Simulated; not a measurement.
# Single-point calculation, with input and output: Zn15Se17 (charge +1) (part 2 of 2)

The same run, continued: Zn15Se17 (defect cell, 32 atoms in the cell, total charge +1); DFT, PBE, plane waves, PAW, spin-polarised; cutoff 660 eV, 1×1×1 k-mesh, Gaussian smearing of 0.01 eV, collinear spins. The structure derives from a Materials Project entry. The settings are looser than a standard set-up, so the numbers are not reference values.

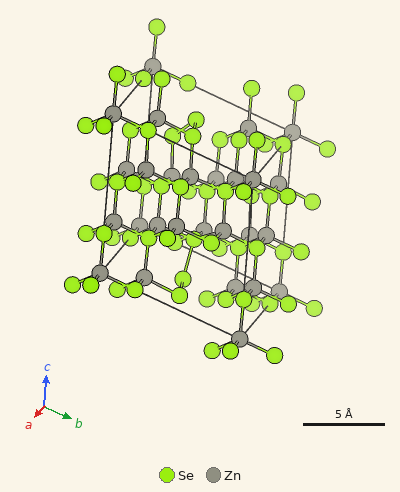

The input geometry (ball-and-stick view of the cell of the calculation, seen slightly off an axis; bonded neighbours outside the cell are drawn too). An atom can appear more than once, as a periodic image.

Output, continued
```
Internal energy: -205250.222427 eV  (E = F + TS)
E sigma→0 (E₀):  -205250.222427 eV
Fermi energy:    8.090310 eV
--- Per-component energies (eV) ---
  E_band       = -16034.421545
  E_kinetic    = 11136.718774
  E_local      = -152979.303183  (includes V_loc(G=0)·N_el)
  E_nonlocal   = 3185.602523
  E_hartree    = 60162.347607
  E_xc         = -4840.422391
  E_vxc        = -4660.281439  (∫ρ·V_xc dr)
  E_paw        = -52409.891235  (= ΣΔE_a)
  E_vpaw       = 6958.149623  (= ΣTr[D̂ρ^β])
  E_aug_tail   = -0.000864  (compensation charges beyond the density's cutoff)
  E_ewald      = -69505.273657
  E_smearing   = -0.000000  (= −TS)
  E_closure    = -0.000000  (closes the sum)
  E_deformation_potential = 13.475799  (in the stress; not in F)
  Σ components = -205250.222427   (vs F -205250.222427, Δ=0.00e0)
--- Forces (eV/Å), atoms counted from 1 ---
  atom   1  Se    -0.19917227     0.20497814     0.18314074
  atom   2  Zn    -0.03123116    -0.01033246    -0.02577584
  atom   3  Zn    -0.00955627     0.01712686     0.01600798
  atom   4  Zn     0.02983223    -0.03072684    -0.00621672
  atom   5  Zn    -0.03733964    -0.02289687    -0.01398508
  atom   6  Zn     0.03043704    -0.00537092    -0.03049448
  atom   7  Zn     0.01428762    -0.02277303     0.03675989
  atom   8  Zn    -0.01676491     0.01690989     0.01317402
  atom   9  Zn     0.01027704     0.03074344    -0.02651529
  atom  10  Zn     0.03180111     0.00854168     0.00729926
  atom  11  Zn    -0.01663279     0.00946855     0.01588419
  atom  12  Zn    -0.01062596     0.01110556    -0.02994104
  atom  13  Zn     0.00500928    -0.03108583    -0.03071722
  atom  14  Zn     0.02254488     0.03722086    -0.01330082
  atom  15  Zn     0.02196584    -0.01445164     0.03608516
  atom  16  Zn    -0.00785259    -0.03405095     0.00683224
  atom  17  Se    -0.03049467     0.03390046     0.03574427
  atom  18  Se    -0.02054612     0.00293202    -0.02470828
  atom  19  Se    -0.00953563     0.01131714     0.01065154
  atom  20  Se     0.00028983    -0.00065230     0.03225129
  atom  21  Se    -0.01498102    -0.02483149     0.00656420
  atom  22  Se    -0.00007749     0.03471274    -0.00060872
  atom  23  Se    -0.00589624    -0.02541573     0.01709528
  atom  24  Se    -0.00832268     0.00967031     0.00796455
  atom  25  Se    -0.00287425     0.02216517    -0.02438386
  atom  26  Se     0.09866573    -0.07914975    -0.07219396
  atom  27  Se    -0.00988041     0.01117843     0.00919841
  atom  28  Se     0.08111102    -0.08270320    -0.08842545
  atom  29  Se    -0.03363574    -0.00118653    -0.00071297
  atom  30  Se     0.02405109     0.01670392     0.00614093
  atom  31  Se     0.02507438     0.00484194     0.01737639
  atom  32  Se     0.07006212    -0.09788066    -0.07018190
  max |Σ_I F_I| component: 1.06e-5 eV/Å
--- Band table (eV) ---
  k-point 0 ↑: bands = ["-117.4383", "-117.4381", "-117.4369", "-117.4363", "-117.4360", "-117.4358", "-117.3753", "-117.3743", "-117.3742", "-117.2984", ... 84 levels left out ..., "-39.0288", "-39.0287", "-39.0285", "-39.0282", "-39.0278", "-39.0266", "-39.0263", "-39.0259", "-39.0248", "-39.0247", "-39.0245", "-39.0244", "-39.0242", "-39.0242", "-39.0241", "-39.0239", "-39.0236", "-39.0234", "-39.0231", "-39.0228", "-39.0217", "-39.0217", "-39.0213", "-39.0210", "-39.0210", "-39.0207", "-39.0206", "-39.0206", "-39.0202",
      "-39.0199", "-39.0199", "-39.0195", "-39.0100", "-39.0099", "-39.0009", "-39.0006", "-39.0002", "-38.9974", "-38.9971", "-38.9968", "-38.9967", "-38.9964", "-38.9960", "-38.9960", "-38.9957", "-38.9953", "-38.9914", "-38.9911", "-38.9908", "-38.9538", "-38.9537", "-6.5894", "-5.0948", "-5.0912", "-4.8716", "-4.8713", "-4.8513", "-4.6769", "-4.6758", "-4.6554", "-4.5754", "-4.4357", "-4.4346", "-4.3354", "-4.3273", "-4.3269", "-4.3007", "-3.6685", "1.2919",
      "1.2922", "1.3212", "1.3214", "1.3228", "1.3425", "1.3464", "1.3543", "1.3547", "1.3642", "1.3643", "1.3690", "1.3840", "1.3844", "1.4000", "1.4054", "1.4056", "1.4156", "1.4157", "1.4195", "1.4330", "1.4331", "1.4358", "1.4457", "1.4459", "1.4463", "1.4536", "1.4536", "1.4637", "1.4965", "1.4967", "1.5064", "1.5217", "1.5341", "1.5343", "1.5784", "1.5787", "1.5833", "1.5839", "1.5887", "1.6006",
      "1.6078", "1.6089", "1.6090", "1.6184", "1.6188", "1.6224", "1.6456", "1.6459", "1.6516", "1.6538", "1.6617", "1.6619", "1.6923", "1.7020", "1.7037", "1.7038", "1.7287", "1.7288", "1.7313", "1.7320", "1.7330", "1.7492", "1.7497", "1.7498", "1.7563", "1.7570", "1.7940", "1.8179", "1.9098", "1.9100", "1.9358", "1.9658", "1.9686", "1.9687", "2.5839", "2.5863", "2.5953", "2.8508", "3.1119", "3.1219",
      "3.1223", "3.2011", "3.2016", "3.6687", "3.6799", "4.2434", "4.5800", "4.8550", "4.8553", "4.8987", "4.9285", "4.9291", "5.0602", "5.1090", "5.1093", "5.1154", "5.1325", "5.1684", "5.1685", "5.1999", "5.2008", "5.9749", "5.9777", "6.2232", "6.4335", "6.4483", "6.4495", "6.4875", "6.5299", "6.5304", "6.5984", "6.5987", "6.6020", "6.8240", "6.8249", "6.8345", "6.8348", "6.8563", "6.9179", "6.9269",
      "6.9278", "7.0187", "7.8606", "9.2687", "9.2906", "10.3679", "10.3687", "10.3701", "10.7852", "11.5437", "11.5450"]
  k-point 0 ↓: bands = ["-117.4376", "-117.4374", "-117.4361", "-117.4355", "-117.4352", "-117.4350", "-117.3734", "-117.3724", "-117.3724", "-117.2942", ... 84 levels left out ..., "-39.0286", "-39.0284", "-39.0283", "-39.0280", "-39.0264", "-39.0261", "-39.0257", "-39.0245", "-39.0245", "-39.0243", "-39.0243", "-39.0241", "-39.0240", "-39.0240", "-39.0236", "-39.0236", "-39.0232", "-39.0229", "-39.0226", "-39.0215", "-39.0214", "-39.0211", "-39.0208", "-39.0208", "-39.0207", "-39.0207", "-39.0205", "-39.0203", "-39.0200",
      "-39.0200", "-39.0196", "-38.9980", "-38.9977", "-38.9973", "-38.9955", "-38.9952", "-38.9948", "-38.9946", "-38.9943", "-38.9941", "-38.9938", "-38.9935", "-38.9931", "-38.9900", "-38.9897", "-38.9894", "-38.9607", "-38.9556", "-38.9556", "-38.9401", "-38.9401", "-6.3902", "-5.0724", "-5.0689", "-4.8671", "-4.8668", "-4.8075", "-4.6684", "-4.6670", "-4.6472", "-4.5428", "-4.4282", "-4.4270", "-4.3332", "-4.3201", "-4.3197", "-4.1240", "-3.5105", "1.2944",
      "1.2947", "1.3230", "1.3232", "1.3269", "1.3449", "1.3492", "1.3567", "1.3571", "1.3669", "1.3670", "1.3698", "1.3880", "1.3884", "1.4028", "1.4078", "1.4080", "1.4179", "1.4180", "1.4256", "1.4349", "1.4350", "1.4380", "1.4478", "1.4491", "1.4493", "1.4569", "1.4570", "1.4674", "1.5034", "1.5035", "1.5126", "1.5227", "1.5365", "1.5367", "1.5811", "1.5815", "1.5853", "1.5859", "1.5903", "1.6023",
      "1.6092", "1.6118", "1.6119", "1.6200", "1.6204", "1.6238", "1.6481", "1.6484", "1.6553", "1.6583", "1.6639", "1.6641", "1.6987", "1.7034", "1.7056", "1.7058", "1.7301", "1.7303", "1.7356", "1.7365", "1.7373", "1.7505", "1.7512", "1.7513", "1.7594", "1.7601", "1.7973", "1.8223", "1.9120", "1.9122", "1.9428", "1.9673", "1.9713", "1.9714", "2.6059", "2.6083", "2.6475", "2.8582", "3.1180", "3.1379",
      "3.1382", "3.2157", "3.2161", "3.7319", "3.7437", "4.3452", "4.7426", "4.8622", "4.8625", "4.9433", "4.9438", "4.9736", "5.0627", "5.1198", "5.1199", "5.1210", "5.1518", "5.1923", "5.1926", "5.2111", "5.2123", "5.9903", "5.9933", "6.3108", "6.4653", "6.4663", "6.4915", "6.5136", "6.5471", "6.5476", "6.6050", "6.6077", "6.6083", "6.8320", "6.8329", "6.8537", "6.8540", "6.8886", "6.9223", "6.9529",
      "6.9537", "7.1311", "8.3200", "9.3553", "9.3766", "10.3795", "10.3815", "10.3934", "10.7952", "11.5529", "11.5541"]
```

Results in brief

```json
{"quantity": "outcome", "value": "converged"}
{"quantity": "electrons treated", "value": "571"}
{"quantity": "free energy", "value": "−205250.2224 eV"}
{"quantity": "Fermi energy", "value": "8.090 eV"}
{"quantity": "gap on the k-point mesh", "value": "0.46 eV"}
{"quantity": "net moment of the cell", "value": "1.00 μB"}
{"quantity": "integrated absolute moment", "value": "1.09 μB"}
{"quantity": "largest force (length of the vector)", "value": "0.339 eV/Å"}
{"quantity": "wall time", "value": "36 s (CPU time 2.4 min)"}
{"quantity": "peak memory", "value": "4 GiB"}
```

Notes

Settings noted for this run: scf.n_extra_bands set to 8; kpoints.mp_grid.grid set to [1, 1, 1] (from [2, 2, 2]); hamiltonian.pseudopotentials set to {"kind": "paw", "source": "dft"}; basis.ecutwfc removed. These settings are looser than, or depart from, a standard set-up, so the numbers are not reference values for this system. The cell is charged and computed with a neutralising background, so its energy and pressure depend on the cell and aren't those of a real crystal. The mesh needn't hold the band edges, so the true gap of this method can differ.

Hardware used: 4 threads of Arm Neoverse V2. The host was shared, and the program was a development build.
